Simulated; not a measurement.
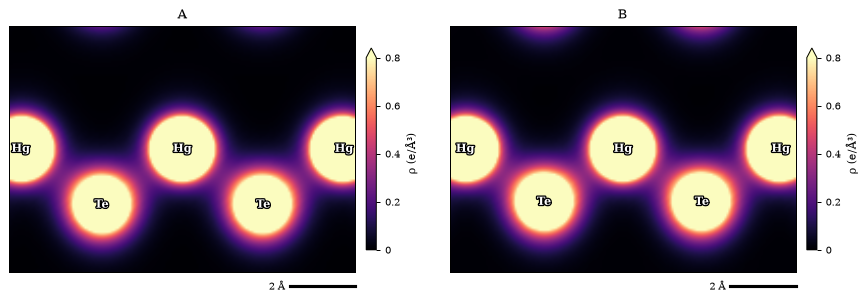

HgTe. The valence electron density of two cells that differ in size and shape, on the (11̄0) plane of each (indices in the axes of the calculation cell), at one length scale and on one colour scale: A has 41.5 Å³ an atom and B 37.6.

Space group I-4m2.

Method: DFT PBE, scalar-relativistic, plane waves, PAW.

In a PAW calculation such maps are meaningful between the atoms, not at the nuclei.

> What does the compression do to the bonding and the properties?

From the larger cell to the smaller, the shortest Hg–Te contact goes from 3.00 to 2.90 Å, and the density at its midpoint from 0.28 to 0.32 e/Å³; the pressure goes from −3.0 to −0.8 GPa.

Cost: of two timed runs behind this (PBE single point; inputs of 2 atoms), the shorter needed 9.2 s of wall time and the longer 9.8 s, on 2 threads of AMD EPYC 9R45 (Zen 5). The hosts were shared with other jobs. The program was a development build.
